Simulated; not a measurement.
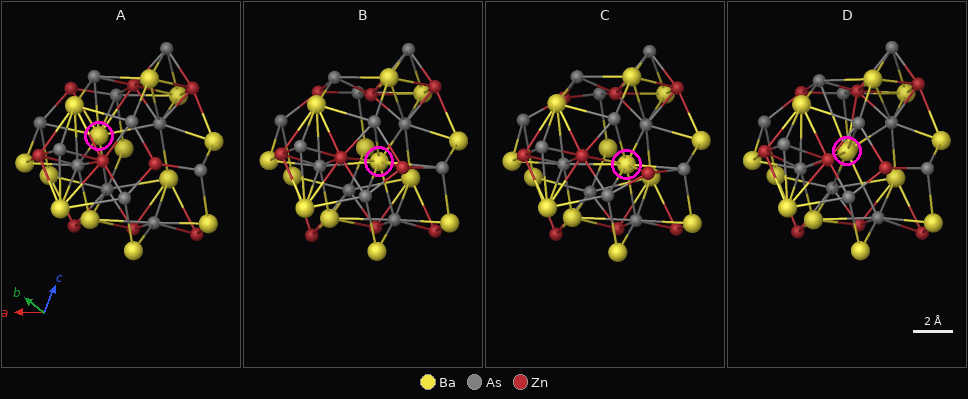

4 geometries from a converged minimum-energy path of a defect cell of composition Ba7Zn4As8 with a Ba vacancy (19 atoms in the cell), shuffled. A ball-and-stick model of the atoms within 6.2 Å of the middle of the path, seen from a free direction. The moving atom is ringed, with any periodic copies. Bonds to atoms that aren't drawn are left out.

Level of theory: DFT, PAW plane waves, PBE. Run with plane-wave cutoff 420 eV; k-point mesh 2 × 2 × 2; cold smearing 0.15 eV; 5 movable images; climbing image; force threshold 0.05 eV/Å; iteration limit 40.

**One of them is the converged climbing image. Which?**

D. In order along the path, whose images run from 0 to 6: C (image 0, 0.00 eV), B (image 1, +0.22 eV), D (image 3, +0.86 eV), A (image 6, 0.00 eV). It is a vacancy jump: a nearby atom moves into the empty site and leaves its own site empty. A Ba atom travels furthest, 4.06 Å from end to end, roughly along [1 −1 1], on a path that bends up to 0.09 Å away from the straight line. At the highest image its nearest neighbour (As) is 3.00 Å away, against 3.22 Å at the start, and the surrounding atoms stand up to 0.34 Å off the mean of their end positions.

Limits of the set-up: the k-point mesh may be coarse for a cell with partly filled bands; the periodic images lie only 8.2 Å apart, so the values are limited by the cell's size.

Cost: 15 min on 4 threads of Arm Neoverse V1 (shared host), peak memory 4.5 GiB.
